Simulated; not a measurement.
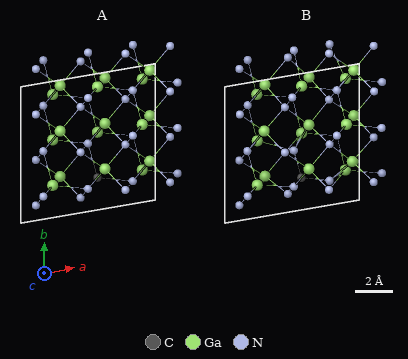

Two geometries of a defect cell of composition Ga17CN18, drawn at one scale. One is the start of a relaxation, the other its converged end. A ball-and-stick model of the cell of the calculation (origin shifted), seen along the c axis.

Method: DFT PBEsol, scalar-relativistic, plane waves, PAW. Settings: plane-wave cutoff 420 eV; k-point mesh 2 × 2 × 2; occupations gaussian; smearing width 0.02 eV; mesh shifted by (0.5, 0.5, 0.5); collinear spin; atoms relaxed in a fixed cell; force threshold 0.03 eV/Å; at most 40 steps.

Q: Which geometry has the lower energy?

A: Structure B is the relaxed one. After 6 accepted moves (9 points after the start) the energy has fallen by 2.159 eV per cell of the calculation. The largest force component goes from 1.5 to 0.0085 eV/Å. The line search rejected the trial steps at points 6, 8 of the run, counted from 0. 1 step only repeated the SCF at the same geometry. The largest moves, 0.40 Å, are those of N atoms. Largest moves by element: N 0.40 Å, Ga 0.08 Å, C 0.01 Å. The cell doesn't change. Some distances before and after: C–N 1.946 → 1.553 Å, C–N 1.953 → 1.569 Å, Ga–N 1.946 → 2.069 Å, Ga–N 1.946 → 2.045 Å. Among the angles between lasting bonds that change: Ga–N–Ga 109.8° → 99.2°, Ga–N–Ga 109.2° → 98.8°, Ga–N–Ga 109.8° → 100.4°. Cost: 110 s on 8 threads of Arm Neoverse V2 (shared host), peak memory 1.8 GiB.

Limits of the set-up: the k-point mesh is coarse for a cell with partly filled bands; the periodic images lie only 7.6 Å apart, so the values are limited by the cell's size.
